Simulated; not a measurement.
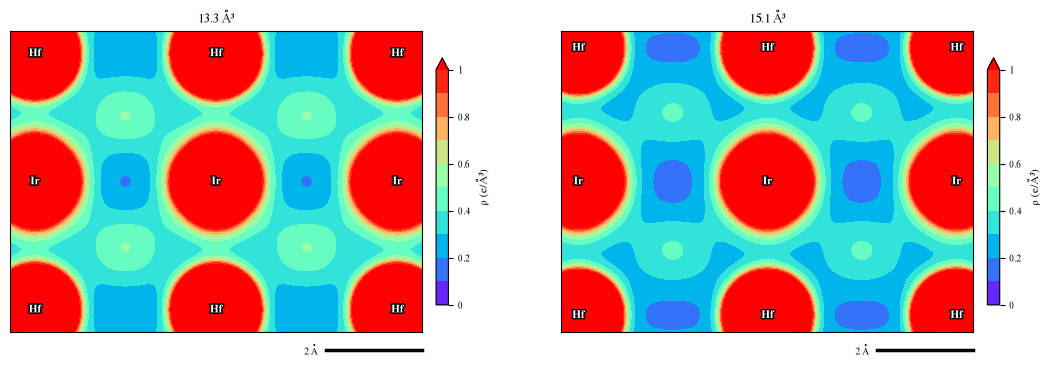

HfIr₃. The valence electron density of cells scaled evenly to different volumes (given per atom above each panel), on the (110) plane of each (indices in the axes of the cell below), at one length scale and on one colour scale.

Computed without spin polarisation.

Theory: DFT PBEsol, scalar-relativistic, plane waves, PAW.

The largest cell:

```xyz
4
Lattice="3.9237 0.0000 0.0000 0.0000 3.9237 0.0000 0.0000 0.0000 3.9237" Properties=species:S:1:pos:R:3 pbc="T T T"
Hf    0.0000    0.0000    0.0000
Ir    0.0000    1.9618    1.9618
Ir    1.9618    0.0000    1.9618
Ir    1.9618    1.9618    0.0000
```

| volume (Å³/atom) | Hf–Ir contact in the plane (Å) | ρ at its midpoint (e/Å³) | pressure (GPa) | 
| --- | --- | --- | --- |
| 13.29 | 2.659 | 0.441 | 52.8 | 
| 14.65 | 2.746 | ? | ? | 
| 15.10 | 2.774 | 0.363 | 0.0 | 

What values belong in the row with question marks?

Over the known rows ln ρ falls by 1.69 per Å of Hf–Ir distance (the line through the two), which gives 0.381 e/Å³ at 2.746 Å; the calculation gives 0.380 e/Å³. For the pressure, a straight line in volume between the neighbouring rows gives 13.1 GPa; the calculation gives 10.0, lower because pressure rises ever faster on compression.

Wall-clock times with 4 atoms in the input: PBEsol single point (2 runs), 12 to 16 s each; PBEsol cell relaxation, 50 s. They ran on one thread of Arm Neoverse V1 or Arm Neoverse V2. This isn't a like-for-like benchmark. The hosts were shared with other jobs. The program was a development build.
